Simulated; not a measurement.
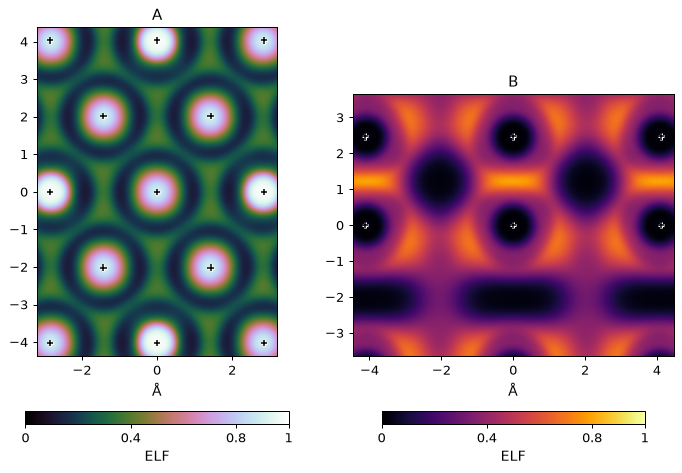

The electron localisation function of 2 systems, each on a plane through atoms (crosses mark nuclei in the plane).

All numbers below come from DFT r2SCAN, scalar-relativistic, plane waves, PAW.

System 1: Ge, the (010) plane of the conventional cell. Space group P6₃/mmc; a structure from a database of computed crystals, not necessarily the ambient phase; changed on purpose from its base cell (strain +0.030 along x and y, +0.000 along z, atoms carried along); computed pressure about −4 GPa in this cell.

```
Ge
1.0
     4.11552    0.00000    0.00000
    -2.05776    3.56414    0.00000
     0.00000    0.00000    6.60271
Ge
4
Direct
  0.66667 0.33333 0.06298
  0.33333 0.66667 0.56298
  0.66667 0.33333 0.43702
  0.33333 0.66667 0.93702
```

System 2: Fe7Co, the (101̄) plane of the conventional cell. Space group Im-3m; a cell that goes back to a database of computed crystals (as listed there, or changed since), not necessarily the ambient phase; spin-polarised.

```
Fe Co
1.0
     5.70113    0.00000    0.00000
     0.00000    5.70113    0.00000
     0.00000    0.00000    5.70113
Fe Co
14 2
Direct
  0.50000 0.00000 0.00000
  0.00000 0.50000 0.50000
  0.00000 0.00000 0.50000
  0.50000 0.50000 0.00000
  0.00000 0.50000 0.00000
  0.50000 0.00000 0.50000
  0.25000 0.25000 0.75000
  0.75000 0.75000 0.25000
  0.25000 0.75000 0.25000
  0.75000 0.25000 0.75000
  0.75000 0.25000 0.25000
  0.25000 0.75000 0.75000
  0.25000 0.25000 0.25000
  0.75000 0.75000 0.75000
  0.00000 0.00000 0.00000
  0.50000 0.50000 0.50000
```

Match each panel to its system.

Panel A is system 2, Fe7Co: the plane holds Fe and Co. Fe–Fe (2.47 Å): the ELF is about 0.25 at the midpoint; no localised pair shows between them. Panel B is system 1, Ge: the plane holds Ge. Ge–Ge (2.47 Å): the ELF peaks at about 0.80 between the atoms.

Wall-clock times: r2SCAN single point (4 atoms), 8.8 s on 2 threads of Intel Xeon 6975P-C (Granite Rapids); r2SCAN cell relaxation (8 atoms), 7 min on 2 threads of AMD EPYC 7R43 (Zen 3). Launch command: `dft run input.yaml --threads 2 --pin off --max-ram 5120MiB --backend cpu --events-out ev --progress --plain --runs-dir out`. The times give a sense of scale, and aren't a controlled comparison. The hosts were shared with other jobs. The program was a development build.
